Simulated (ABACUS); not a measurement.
## InP: geometry relaxation (part 3 of 3)

InP (2 atoms in the cell); Kohn-Sham DFT of a periodic cell, PBE, PseudoDojo NC SR 0.5 PBE standard, no spin polarisation (ABACUS 3.10.1); cutoff 1360.57 eV, 7×7×7 k-mesh, fermi-dirac of 0.05 eV. The structure derives from an entry of the Crystallography Open Database.

Geometry of the input (Å; fractional positions):
```
0.0000  2.9305  2.9305
2.9305  0.0000  2.9305
2.9305  2.9305  0.0000
In 0.0000  0.0000  0.0000
P  0.7500  0.7500  0.7500
```

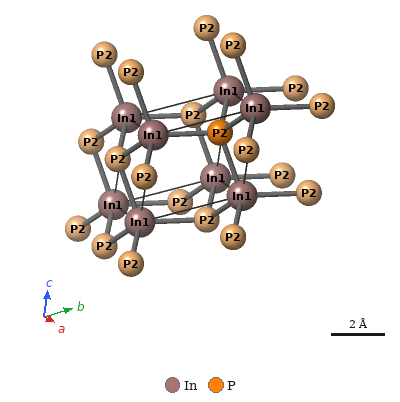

Fig. 1: The geometry at step 1 of the log (ball-and-stick view of the cell of the calculation, seen slightly off an axis; neighbours outside the cell are drawn fainter; atoms are numbered from 1 in the order of the input).

## The program's output, continued
```
 Lattice vectors: (Cartesian coordinate: in unit of a_0)
            -0.000000           +2.983910           +2.983910
            +2.983910           +0.000000           +2.983910
            +2.983910           +2.983910           +0.000000
 Reciprocal vectors: (Cartesian coordinate: in unit of 2 pi/a_0)
            -0.167565           +0.167565           +0.167565
            +0.167565           -0.167565           +0.167565
            +0.167565           +0.167565           -0.167565

 -------------------------------------------
 STEP OF RELAXATION : 3
 -------------------------------------------

[... set-up of the moved cell ...]

 LCAO ALGORITHM --------------- ION=   3  ELEC=   1--------------------------------

 Density error is 0.003675400679
----------------------------------------------------------
     Energy           Rydberg                 eV
----------------------------------------------------------
 E_KohnSham     -146.7853775649      -1997.1175179641
 E_Harris       -146.7665834472      -1996.8618108744
 E_Fermi        0.4943888847         6.7265058594
----------------------------------------------------------

[... 5 further cycles ...]
 LCAO ALGORITHM --------------- ION=   3  ELEC=   7--------------------------------

 Density error is 0.000000091792
----------------------------------------------------------
     Energy           Rydberg                 eV
----------------------------------------------------------
 E_KohnSham     -146.7854188019      -1997.1180790224
 E_KS(sigma->0) -146.7854175222      -1997.1180616107
 E_Harris       -146.7854187587      -1997.1180784338
 E_band         -4.4166044831        -60.0909867829
 E_one_elec     -52.1648989731       -709.7398616280
 E_Hartree      37.6698130062        512.5240994788
 E_xc           -44.1758641953       -601.0434671302
 E_Ewald        -88.1144660803       -1198.8588149195
 E_entropy(-TS) -0.0000025595        -0.0000348235
 E_descf        0.0000000000         0.0000000000
 E_exx          0.0000000000         0.0000000000
 E_Fermi        0.4973119089         6.7662756445
----------------------------------------------------------

 charge density convergence is achieved
 final etot is -1997.11807902241 eV
 EFERMI = 6.76627564451 eV

 STATE ENERGY(eV) AND OCCUPATIONS    NSPIN == 1
 1/20 kpoint (Cartesian) = 0.00000 0.00000 0.00000 (1439 pws)
       1      -7.686631       0.005831
       2      -7.686631       0.005831
       3      -7.686631       0.005831
       4      -7.561835       0.005831
       5      -7.561835       0.005831
       6      -4.667137       0.005831
       7       6.473357       0.005814
       8       6.473357       0.005814
       9       6.473357       0.005814
      10       6.999873       0.000054
      11      10.564855       0.000000
      12      10.564855       0.000000
      13      10.564855       0.000000

 2/20 kpoint (Cartesian) = 0.02394 0.02394 0.02394 (1442 pws)
       1      -7.704846       0.046647
       2      -7.678838       0.046647
       3      -7.678838       0.046647
       4      -7.561600       0.046647
       5      -7.561600       0.046647
       6      -4.474169       0.046647
       7       4.656750       0.046647
       8       6.258682       0.046645
       9       6.258682       0.046645
      10       8.034383       0.000000
      11      10.775522       0.000000
      12      10.888434       0.000000
      13      10.888434       0.000000

 3/20 kpoint (Cartesian) = 0.04788 0.04788 0.04788 (1432 pws)
       1      -7.744349       0.046647
       2      -7.664031       0.046647
       3      -7.664031       0.046647
       4      -7.558193       0.046647
       5      -7.558193       0.046647
       6      -3.908026       0.046647
       7       2.651003       0.046647
       8       5.867094       0.046647
       9       5.867094       0.046647
      10       8.077235       0.000000
      11      11.287651       0.000000
      12      11.287651       0.000000
      13      12.092172       0.000000

 4/20 kpoint (Cartesian) = 0.07181 0.07181 0.07181 (1433 pws)
       1      -7.774760       0.046647
       2      -7.655620       0.046647
       3      -7.655620       0.046647
       4      -7.551903       0.046647
       5      -7.551903       0.046647
       6      -3.267493       0.046647
       7       1.231989       0.046647
       8       5.609366       0.046647
       9       5.609366       0.046647
      10       7.876489       0.000000
      11      11.290578       0.000000
      12      11.290578       0.000000
      13      13.366328       0.000000

 5/20 kpoint (Cartesian) = 0.00000 0.00000 0.04788 (1438 pws)
       1      -7.719003       0.034985
       2      -7.671114       0.034985
       3      -7.671114       0.034985
       4      -7.568016       0.034985
       5      -7.556421       0.034985
       6      -4.406213       0.034985
       7       4.625584       0.034985
       8       5.887745       0.034985
       9       5.887745       0.034985
      10       8.667872       0.000000
      11       9.825377       0.000000
      12      11.429659       0.000000
      13      11.429659       0.000000

 6/20 kpoint (Cartesian) = 0.02394 0.07181 0.02394 (1433 pws)
       1      -7.751034       0.139942
       2      -7.658101       0.139942
       3      -7.654905       0.139942
       4      -7.571562       0.139942
       5      -7.551276       0.139942
       6      -3.955515       0.139942
       7       3.127842       0.139942
       8       5.395576       0.139942
       9       5.457091       0.139942
      10       9.029158       0.000000
      11      10.057205       0.000000
      12      11.925346       0.000000
      13      12.058413       0.000000

[... levels at 14 further k points ...]

 correction force for each atom along direction 1 is 0.019580
 correction force for each atom along direction 2 is -0.002901
 correction force for each atom along direction 3 is 0.000276
------------------------------------------------------------------------------------------
 TOTAL-FORCE (eV/Angstrom)
------------------------------------------------------------------------------------------
                       In1         0.0000000000         0.0000000000         0.0000000000
                        P1         0.0000000000         0.0000000000         0.0000000000
------------------------------------------------------------------------------------------

----------------------------------------------------------------
 TOTAL-STRESS (KBAR)
----------------------------------------------------------------
         0.0276435509         0.0000000000        -0.0000000000
        -0.0000000000         0.0276435509         0.0000000000
        -0.0000000000         0.0000000000         0.0276435509
----------------------------------------------------------------
 TOTAL-PRESSURE: 0.027644 KBAR

 Largest gradient in force is 0.000000 eV/A.
 Threshold is 0.005000 eV/A.

 Largest gradient in stress is 0.027644 kbar.
 Threshold is 1.000000 kbar.

 Relaxation is converged!

 --------------------------------------------
 !FINAL_ETOT_IS -1997.1180790224052544 eV
 --------------------------------------------
```

## File mulliken.txt
```
 2
CALCULATE THE MULLIkEN ANALYSIS FOR EACH ATOM
 Total charge:	18
Decomposed Mulliken populations
0                             Zeta of In              Spin 1
s                                      0              1.3544
s                                      1              0.0021
s                                      2             -0.0057
SUM OVER M+Zeta                                       1.3508

pz                                     0              0.4817
px                                     0              0.4977
py                                     0              0.5646
SUM OVER M                                            1.5440
pz                                     1             -0.0209
px                                     1             -0.0089
py                                     1             -0.0077
SUM OVER M                                           -0.0374
pz                                     2             -0.0040
px                                     2             -0.0007
py                                     2             -0.0031
SUM OVER M                                           -0.0078
SUM OVER M+Zeta                                       1.4988

dz^2                                   0              1.9903
dxz                                    0              1.9850
dyz                                    0              1.9844
dx^2-y^2                               0              1.9890
dxy                                    0              1.9849
SUM OVER M                                            9.9336
dz^2                                   1              0.0577
dxz                                    1              0.0885
dyz                                    1              0.0648
dx^2-y^2                               1              0.0315
dxy                                    1              0.0803
SUM OVER M                                            0.3228
dz^2                                   2              0.0060
dxz                                    2             -0.0091
dyz                                    2             -0.0124
dx^2-y^2                               2              0.0004
dxy                                    2             -0.0132
SUM OVER M                                           -0.0283
SUM OVER M+Zeta                                      10.2280

fz^3                                   0              0.0050
fxz^2                                  0              0.0057
fyz^2                                  0              0.0048
fzx^2-zy^2                             0              0.0045
fxyz                                   0              0.0045
fx^3-3*xy^2                            0              0.0044
f3yx^2-y^3                             0              0.0053
SUM OVER M                                            0.0342
SUM OVER M+Zeta                                       0.0342

SUM OVER M+Zeta+L                                    13.1119

Total Charge on atom:                 In             13.1119


1                              Zeta of P              Spin 1
s                                      0              1.7839
s                                      1              0.0237
s                                      2              0.0051
SUM OVER M+Zeta                                       1.8126

pz                                     0              0.9642
px                                     0              1.0142
py                                     0              1.0531
SUM OVER M                                            3.0315
pz                                     1             -0.0373
px                                     1             -0.0304
py                                     1             -0.0223
SUM OVER M                                           -0.0900
pz                                     2             -0.0026
px                                     2             -0.0005
py                                     2              0.0017
SUM OVER M                                           -0.0015
SUM OVER M+Zeta                                       2.9401

dz^2                                   0              0.0185
dxz                                    0              0.0244
dyz                                    0              0.0238
dx^2-y^2                               0              0.0130
dxy                                    0              0.0320
SUM OVER M                                            0.1116
dz^2                                   1              0.0021
dxz                                    1             -0.0041
dyz                                    1             -0.0047
dx^2-y^2                               1              0.0029
dxy                                    1             -0.0054
SUM OVER M                                           -0.0092
SUM OVER M+Zeta                                       0.1024

fz^3                                   0              0.0047
fxz^2                                  0              0.0049
fyz^2                                  0              0.0037
fzx^2-zy^2                             0              0.0057
fxyz                                   0              0.0040
fx^3-3*xy^2                            0              0.0051
f3yx^2-y^3                             0              0.0050
SUM OVER M                                            0.0331
SUM OVER M+Zeta                                       0.0331

SUM OVER M+Zeta+L                                     4.8881

Total Charge on atom:                  P              4.8881
```

## Trajectory as extended XYZ (Å, eV, eV/Å), 3 frames, from step=0 to step=2
```
2
Lattice="0.0000 2.9305 2.9305 2.9305 0.0000 2.9305 2.9305 2.9305 0.0000" Properties=species:S:1:pos:R:3:forces:R:3 step=0 energy=-1997.08739 pressure_GPa=3.70
In    0.0000    0.0000    0.0000    0.0000   0.0000   0.0000
P     4.3957    4.3957    4.3957    0.0000   0.0000   0.0000
2
Lattice="-0.0000 3.0157 3.0157 3.0157 0.0000 3.0157 3.0157 3.0157 0.0000" Properties=species:S:1:pos:R:3:forces:R:3 step=1 energy=-1997.10833 pressure_GPa=-1.76
In    0.0000    0.0000    0.0000    0.0000   0.0000   0.0000
P     4.5236    4.5236    4.5236    0.0000   0.0000   0.0000
2
Lattice="-0.0000 2.9839 2.9839 2.9839 0.0000 2.9839 2.9839 2.9839 0.0000" Properties=species:S:1:pos:R:3:forces:R:3 step=2 energy=-1997.11808 pressure_GPa=0.00
In    0.0000    0.0000    0.0000    0.0000   0.0000   0.0000
P     4.4759    4.4759    4.4759    0.0000   0.0000   0.0000
```

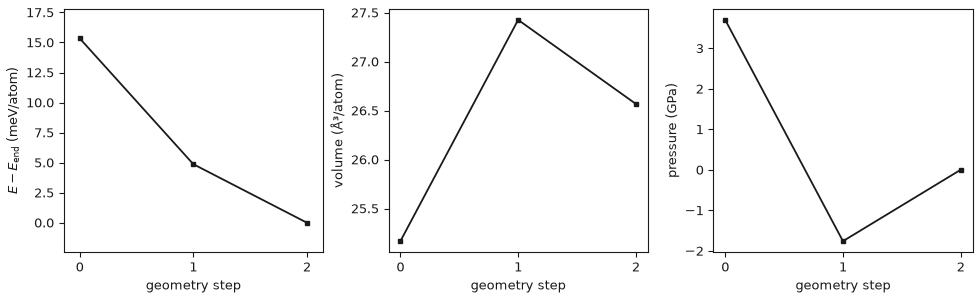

Fig. 2: Progress of the relaxation, step by step (steps are counted from 0).

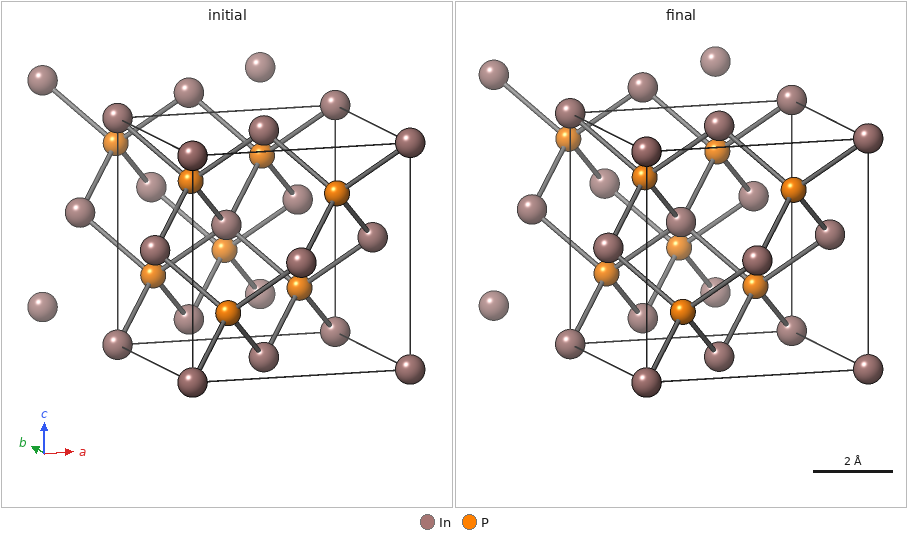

Fig. 3: Before (left) and after (right) the relaxation, at one scale (ball-and-stick view of the cell 4 times as large as that of the calculation, set on its symmetry axes, repeated 1 × 2 × 1, seen slightly off an axis). The atoms keep their places relative to the cell (all moves are under 0.005 Å). The drawn cell changes as follows: a = b = c 5.861 → 5.968 Å (+1.8 %); the volume changes by +5.6 %. Among the contacts that change: In1–P2 2.538 → 2.584 Å. The space group stays F-43m (No. 216). The energy falls by 15.3 meV per atom in 2 geometry steps. All forces vanish by symmetry, so only the cell relaxes. Pressure: 3.70 GPa at the start and 0.00 GPa at the end. (Atoms are counted from 1 in the order of the input.)

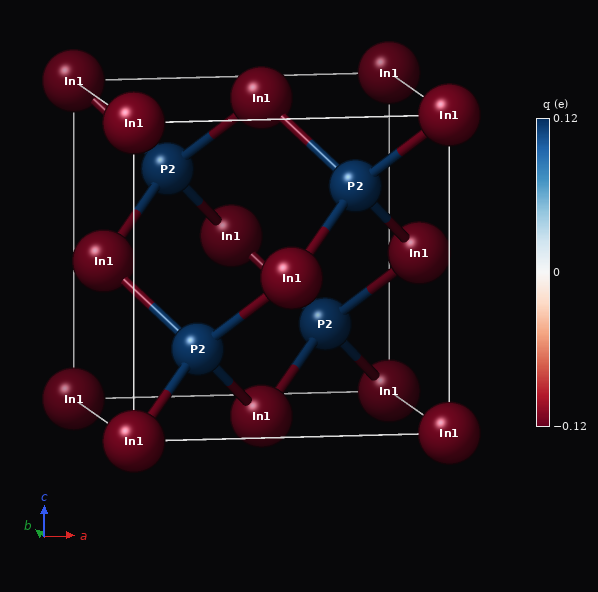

Fig. 4: Mulliken charges, as the colour of each atom (ball-and-stick view of the cell 4 times as large as that of the calculation, set on its symmetry axes, seen slightly off an axis; atoms are numbered from 1 in the order of the input). By element: In −0.11 and P +0.11 e.

The PBE cell relaxation behind this (2 atoms in its input) took 44 s of wall time on 4 MPI ranks of Intel Xeon Platinum 8259CL (Skylake/Cascade Lake). Command: `OMP_NUM_THREADS=1 mpirun -np 4 abacus > log`. The host was shared, so the time is rough.
